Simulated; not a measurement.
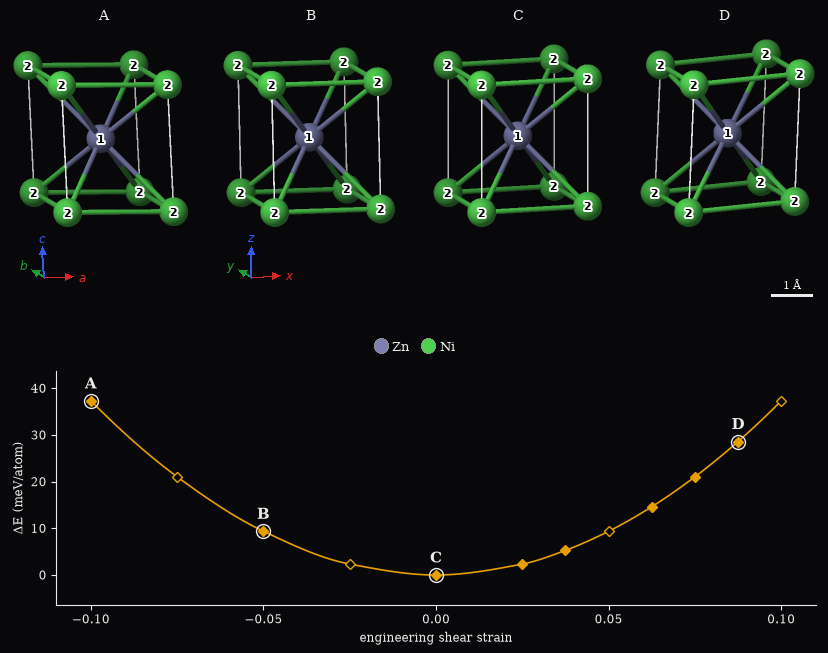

Energy scan for a crystal of ZnNi (P4/mmm), in which the cell is strained in shear in the xz plane, with the atoms kept at their fractional coordinates. x, y and z are the Cartesian axes of the input. The lettered frames are marked on the plot. Hollow markers are points alike by symmetry, not computed again. The picture is a ball-and-stick view of the cell of the calculation, seen slightly off an axis.

All numbers below come from an electronic-structure code, DFT r2SCAN, scalar-relativistic, plane waves, PAW. (plane-wave cutoff 500 eV; k-point mesh 18 × 18 × 14; occupations gaussian; smearing width 0.15 eV; no spin polarisation). Energies (free energies at the smearing named) are counted from the cell as listed in its source, which wasn't relaxed.

### Read off the main features of the energy profile.

The lowest computed point lies at the strain 0.00 (0.0 meV/atom). At the ends of the scan the energy is 37.3 meV/atom (−0.10) and 37.3 meV/atom (0.10). The unrelaxed reference is under a pressure of −7.9 GPa. The distortion takes the space group from P4/mmm to P2/m. At the strain −0.10 the cell of the drawing goes a 2.754 → 2.758 Å, c 3.214 → 3.218 Å, β 90.0° → 95.7°.

The computed points:

```
engineering shear strain  ΔE (meV/atom)
                 −0.1000           37.3
                 −0.0750           21.0
                 −0.0500            9.4
                 −0.0250            2.3
                  0.0000            0.0
                  0.0250            2.3
                  0.0375            5.3
                  0.0500            9.4
                  0.0625           14.6
                  0.0750           21.0
                  0.0875           28.6
                  0.1000           37.3
```

Points that are alike by symmetry were computed once.

Limits of the set-up: an element that often carries a moment was run without spin polarisation.

Run times: 8 of the runs behind this (r2SCAN single point; inputs of 2 atoms) took 39 s to 2.4 min of wall time each (median 1.9 min), on one thread of Arm Neoverse V1. Launch command: `dft run input.yaml --threads 1 --pin off --max-ram 2560MiB --backend cpu --events-out ev --progress --plain --runs-dir out`. The hosts were shared, so the times are rough. The program was a development build.
